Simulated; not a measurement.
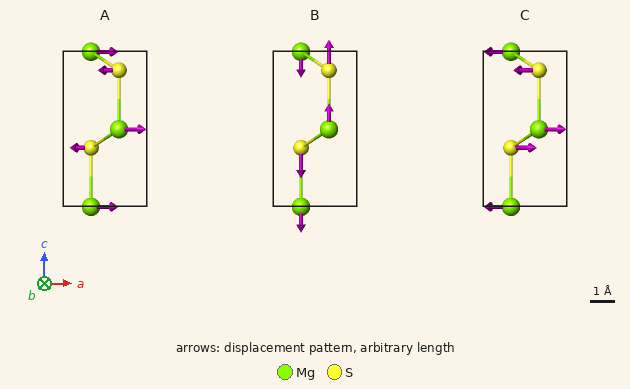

Three optical modes of solid MgS at the zone centre, in no order (one member of each degenerate set). Displacements are drawn as purple arrows; their common scale and sign are arbitrary. A ball-and-stick model of the cell of the calculation, seen along the b axis.

Computed with DFT PBE, scalar-relativistic, plane waves, PAW. Set-up: plane-wave cutoff 420 eV; k-point mesh 6 × 6 × 4; occupations fixed; no spin polarisation.

Frequencies are those without the non-analytic (LO–TO) term.

Question: Order them from the lowest to the highest frequency (imaginary ones first).

Answer: C (90 cm⁻¹), B (265 cm⁻¹), A (327 cm⁻¹). C, E₂: All motion is along a; atoms of one kind move against one another, with no net shift of any sublattice; the Mg–S bond lengths don't change to first order, so for these it is a bending, tilting or sliding motion; the kinetic energy is shared as S 55 %, Mg 45 %. B, B₁: All motion is along c; atoms of one kind move against one another, with no net shift of any sublattice; it mainly bends the Mg–S bonds; the kinetic energy is shared as S 69 %, Mg 31 %. A, E₁: The Mg sublattice moves against the S sublattice, along a; it stretches short Mg–S bonds (2.47 Å); the kinetic energy is shared as Mg 57 %, S 43 %.

The PBE phonon run behind this took 77 s of wall time on one thread of Intel Xeon 6975P-C (Granite Rapids), with a peak memory of 0.76 GiB. The command was `dft run input.yaml --threads 1 --pin off --max-ram 2560MiB --backend cpu --events-out ev --progress --plain --runs-dir out`. The host was shared, so the time is rough. The program was a development build.
